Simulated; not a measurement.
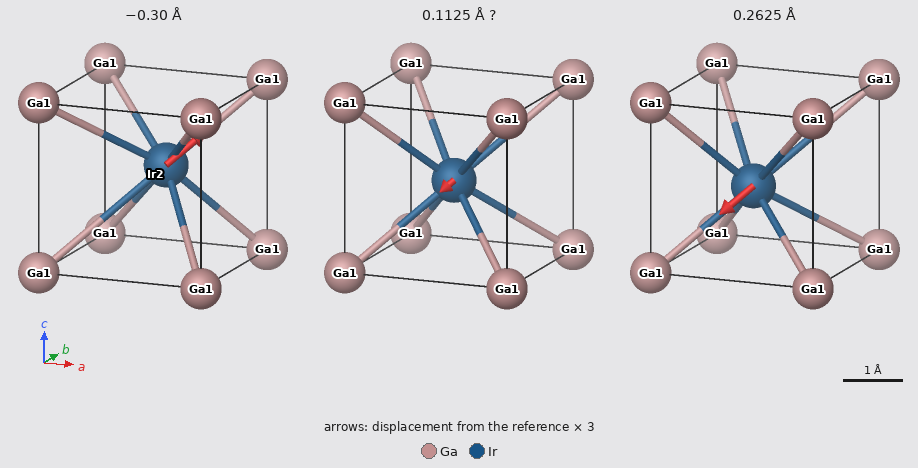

Energy scan for crystalline GaIr (Pm-3m), in which the whole Ir sublattice is shifted rigidly, towards the nearest copy of atom 1 (Ga) at 2.602 Å, all else fixed. Style: ball-and-stick. Shown: the cell of the calculation, slightly off an axis. Red arrows: displacements from the reference.

These are results of DFT PBEsol, scalar-relativistic, plane waves, PAW, not measurements. Set-up: plane-wave cutoff 420 eV; k-point mesh 16 × 16 × 16; occupations gaussian; smearing width 0.15 eV; no spin polarisation. Energies (free energies at the smearing named) are counted from the cell as listed in its source, which wasn't relaxed.

```tsv
displacement (Å)	ΔE (meV/cell)
−0.3000	353
−0.1500	77
0.0000	0
0.0375	5
0.0750	19
0.1125	?
0.1875	124
0.2250	184
0.2625	259
```

One row is withheld. What is its energy?

A straight line between the two neighbours gives 54 meV/cell. A cubic through the four nearest rows (0.0375, 0.0750, 0.1875, 0.2250) gives, with Lagrange weights, (−0.3000)(5) + (1.0000)(19) + (0.5000)(124) + (−0.2000)(184) = 43 meV/cell. The calculation gives 43 meV/cell, so the cubic is right to the digits shown and the straight line 11 meV/cell too high, as the curve bends upwards here.

The whole profile:

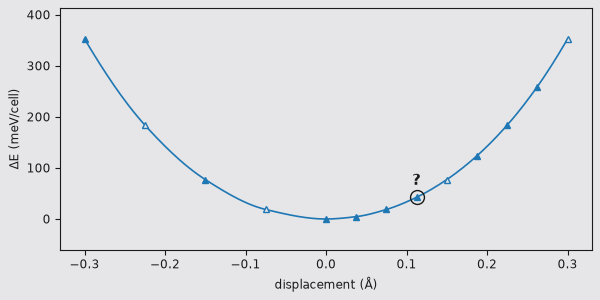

Time and hardware: 9 of the runs behind this (PBEsol single point; inputs of 2 atoms) took 3.8 to 16 s of wall time each (median 15 s), on one thread of Arm Neoverse V2. Launch command: `dft run input.yaml --threads 1 --pin off --max-ram 2560MiB --backend cpu --events-out ev --progress --plain --runs-dir out`. The hosts were shared, so the times are rough. The program was a development build.
